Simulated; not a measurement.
A series of calculations on TiAu

### Vibrations

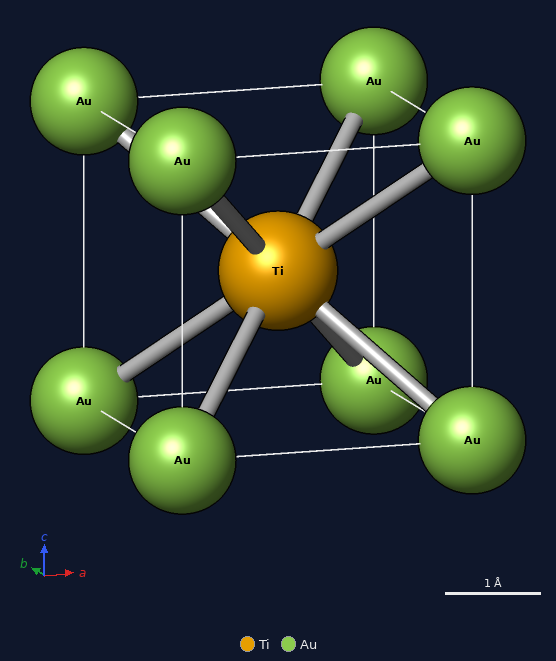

Normal modes of a crystal of TiAu, space group Pm-3m (No. 221), at the zone centre. The picture is a ball-and-stick view of the cell of the calculation, seen slightly off an axis.

Theory: DFT PBEsol, scalar-relativistic, plane waves, PAW. Set-up: plane-wave cutoff 420 eV; k-point mesh 14 × 14 × 14; occupations fermi dirac; smearing width 0.15 eV; no spin polarisation.

The frequencies depend somewhat on the k-mesh and the smearing.

Which optical modes does it have, at what frequencies, and is it stable there?

The calculation's cell holds 2 atoms, so there are 3 optical modes, in 1 level. The optical modes span T₁u. No level is unstable.

| level | symmetry | frequency (cm⁻¹) | activity |
| --- | --- | --- | --- |
| 1 | T₁u | 146 | infrared-active |

In this calculation the crystal has no gap, so free carriers would screen its infrared response.

The modes drawn as arrows (one member of each degenerate set):

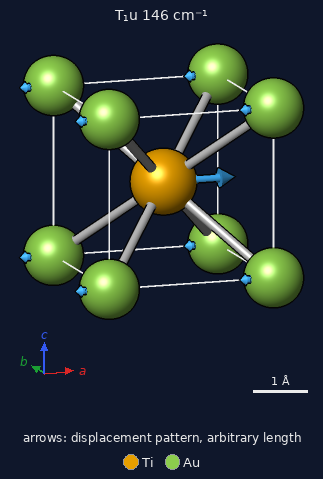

### One mode

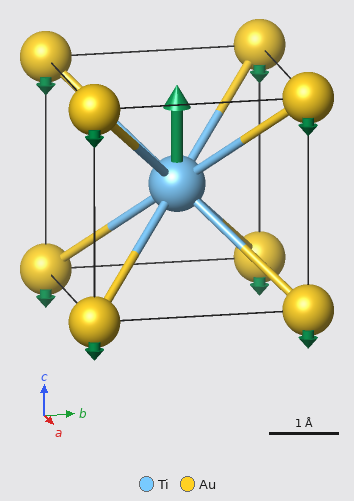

One vibrational mode of crystalline TiAu at 0.98 times its rest volume at the zone centre. Displacements are drawn as green arrows; their common scale and sign are arbitrary. A ball-and-stick model of the cell of the calculation, seen slightly off an axis.

These are results of DFT PBEsol, scalar-relativistic, plane waves, PAW, not measurements. (plane-wave cutoff 420 eV; k-point mesh 14 × 14 × 14; occupations fermi dirac; smearing width 0.15 eV; no spin polarisation)

The frequencies depend somewhat on the k-mesh and the smearing.

Question: Describe the mode and give its frequency.

Answer: This is the T₁u mode (triply degenerate; one member of the set is drawn) at 4.67 THz, the only optical level, infrared-active by symmetry. The Ti sublattice moves against the Au sublattice, along c; the kinetic energy is shared as Ti 80 %, Au 20 %. In this calculation the crystal has no gap, so free carriers would screen its infrared response.

### One mode

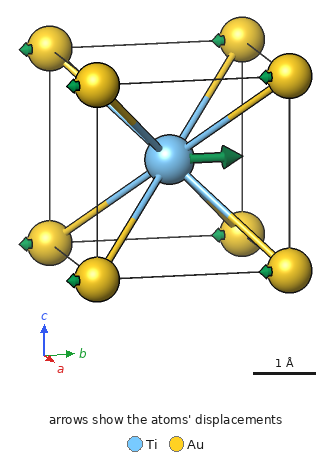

One vibrational mode of solid TiAu at 1.02 times its rest volume at the zone centre. The green arrows give the relative displacements of the atoms. A ball-and-stick model of the cell of the calculation, seen slightly off an axis.

All numbers below come from an electronic-structure code, DFT PBEsol, scalar-relativistic, plane waves, PAW. Set-up: plane-wave cutoff 420 eV; k-point mesh 14 × 14 × 14; occupations fermi dirac; smearing width 0.15 eV; no spin polarisation.

The frequencies depend somewhat on the k-mesh and the smearing.

> Describe the mode and give its frequency.

This is the T₁u mode (triply degenerate; one member of the set is drawn) at 16.9 meV, the only optical level, infrared-active by symmetry. The Ti sublattice moves against the Au sublattice, along b; the kinetic energy is shared as Ti 80 %, Au 20 %. In this calculation the crystal has no gap, so free carriers would screen its infrared response.

Time and hardware: 3 timed runs behind this (PBEsol phonon) took 49 to 52 s of wall time each, on one thread of Arm Neoverse V2. Launch command: `dft run input.yaml --threads 1 --pin off --max-ram 3072MiB --backend cpu --events-out ev --progress --plain --runs-dir out`. The hosts were shared, so the times are rough. The program was a development build.
